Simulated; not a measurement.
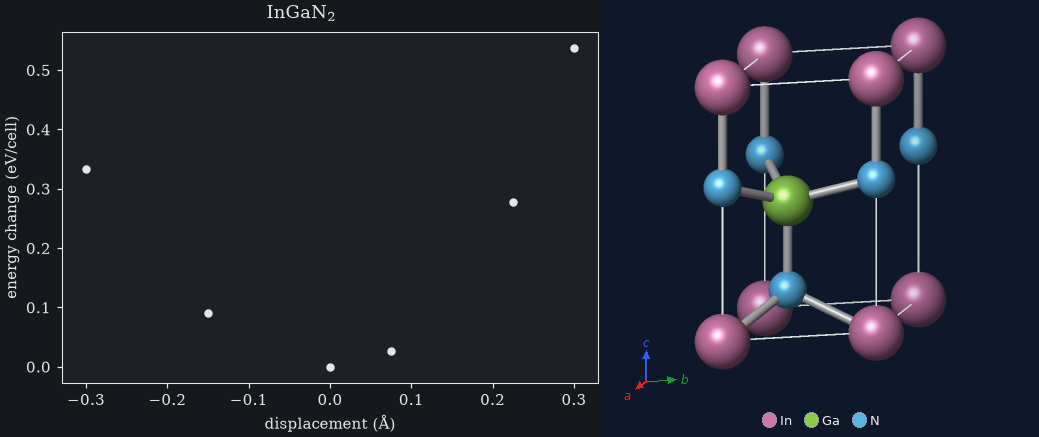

The figure shows the energy change against displacement for InGaN₂, space group P3m1 (No. 156). The cell is drawn beside the plot.

The given structure:
```yaml
crystal:
  lattice:
    - [3.35356, 0.00000, 0.00000]
    - [-1.67678, 2.90426, 0.00000]
    - [0.00000, 0.00000, 5.49971]
  atoms:
    - { symbol: In, position: [0.00000, 0.00000, 0.99711] }
    - { symbol: Ga, position: [0.66667, 0.33333, 0.49592] }
    - { symbol: N, position: [0.66667, 0.33333, 0.14601] }
    - { symbol: N, position: [0.00000, 0.00000, 0.60256] }
```

Method: all atoms of one element of a crystal moved along a line, all else fixed, by plane-wave density functional theory with PAW datasets, free energies less that of the undisturbed cell, pressure positive in compression; scalar-relativistic. Level: PBEsol, no spin polarisation.

wave cutoff 420 eV; k mesh 12×12×6; occupations Gaussian; smearing width 0.03 eV; k shift (0, 0, 0) (mesh steps); start relaxed; moved element Ga; direction (0.7071, −0.7071, 0) (Cartesian unit vector).

From this curve and the settings, what does the calculation give for the force along the direction (sum over moved atoms), pressure and gap on the k mesh at the same points?

The force along the direction (sum over moved atoms) falls from 2.08 eV/Å at displacement −0.300 Å to −4.23 eV/Å at 0.300 Å, and changes sign near 0.00 Å. The pressure goes from 2.437 GPa at displacement −0.300 Å to 4.206 GPa at 0.300 Å, not monotonically, with a low of 0.002 GPa at 0.000 Å. The gap on the k mesh stays open and runs from 0.272 eV at displacement −0.300 Å to 0.285 eV at 0.300 Å, with its largest value, 0.309 eV, at 0.000 Å.

```csv
displacement (Å),force along the direction (sum over moved atoms) (eV/Å),pressure (GPa),gap on the k mesh (eV)
-0.300,2.08,2.437,0.272
-0.150,1.15,0.682,0.282
0.000,0.00,0.002,0.309
0.075,-0.73,0.210,0.297
0.225,-2.77,2.186,0.281
0.300,-4.23,4.206,0.285
```

Timing: 6 of the runs behind this (PBEsol single point; inputs of 4 atoms) took 9.1 to 34 s of wall time each (median 30 s), on one thread of Intel Xeon 6975P-C (Granite Rapids). Launch command: `dft run input.yaml --threads 1 --pin off --max-ram 2560MiB --backend cpu --events-out ev --progress --plain --runs-dir out`. The hosts were shared, and the program was a development build.
